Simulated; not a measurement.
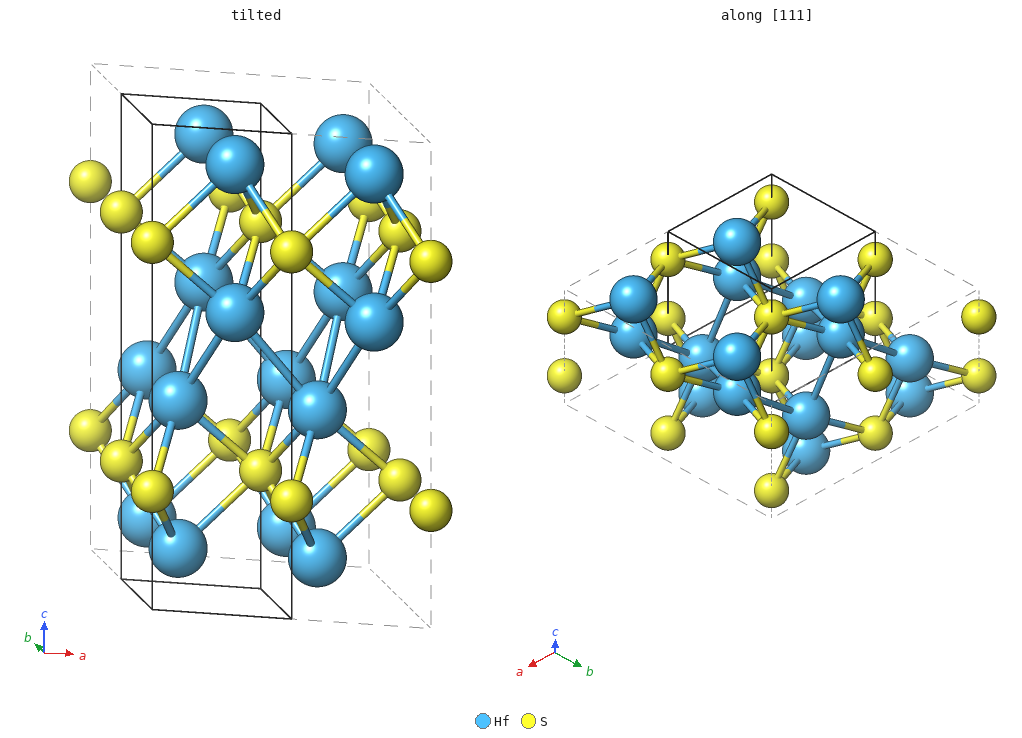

We look at a ball-and-stick model of the crystal slightly off an axis and along [111]. The solid frame is a single conventional unit cell within a 2×2×1 block. Cell: a = 3.347 Å, b = 3.347 Å, c = 11.364 Å, α = 90.00°, β = 90.00°, γ = 120.00°.

Characterise what is shown.

- The stoichiometry is Hf₂S.
- Space group P-3m1 (No. 164), lattice primitive hexagonal.
- It has 6 atoms to the cell (4 Hf, 2 S).
- Each Hf has three Hf and three S (about 2.8 to 3.1 Å to Hf, 2.6 Å to S). The neighbours of S are six Hf in a trigonal prismatic arrangement at about 2.6 Å. Some metal-metal contacts may not be counted.
- The bonds build a three-dimensional framework.

Origin of the cell: a structure listed in the Materials Project. The crystal was then opened or pressed together across a cut. A calculation with the program used it as input.

At this level of theory the run's own cell isn't at rest (compressed, at 5 GPa and forces up to 2.5 eV/Å), so its distances can differ from those at equilibrium, the more so the softer the solid.

Cost: the PBEsol single point behind this (6 atoms in its input) took 11 s on 2 threads of Intel Xeon 6975P-C (Granite Rapids), with a peak memory of 0.88 GiB. The command was `dft run input.yaml --threads 2 --pin off --max-ram 5120MiB --backend cpu --events-out ev --progress --plain --runs-dir out`. The host was shared, and the program was a development build.
